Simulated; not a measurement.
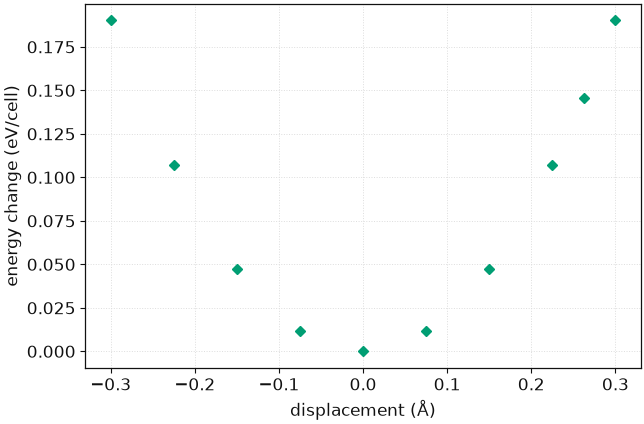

The figure shows the energy change against displacement for BePd, space group Pm-3m (No. 221).

Cell as given: a = 2.813 Å, b = 2.813 Å, c = 2.813 Å, α = 90.00°, β = 90.00°, γ = 90.00°; 2 atoms.

Method: all atoms of one element of a crystal moved along a line, all else fixed, by plane-wave density functional theory with PAW datasets, free energies less that of the undisturbed cell; scalar-relativistic. Level: r2SCAN, no spin polarisation.

- wave cutoff: 500 eV
- k mesh: 16×16×16
- occupations: Gaussian
- smearing width: 0.15 eV
- k shift: (0, 0, 0) (mesh steps)
- start: as given
- moved element: Be
- direction: (−1, 0, 0) (Cartesian unit vector)

The points at displacement −0.225, −0.075, 0.15 and 0.3 follow from computed ones by symmetry.

Give the values behind the plot as a table.

```csv
displacement (Å),energy change (eV/cell)
-0.3000,0.1903
-0.2250,0.1071
-0.1500,0.0476
-0.0750,0.0119
0.0000,0.0000
0.0750,0.0119
0.1500,0.0476
0.2250,0.1071
0.2625,0.1457
0.3000,0.1903
```

Caveats: reference crystal is not relaxed.

Timing: 6 of the runs behind this (r2SCAN single point; inputs of 2 atoms) took 7.8 to 16 s of wall time each (median 15 s), on one thread of Arm Neoverse V2 (where recorded). Some hosts were shared, so the times are rough. The program was a development build.
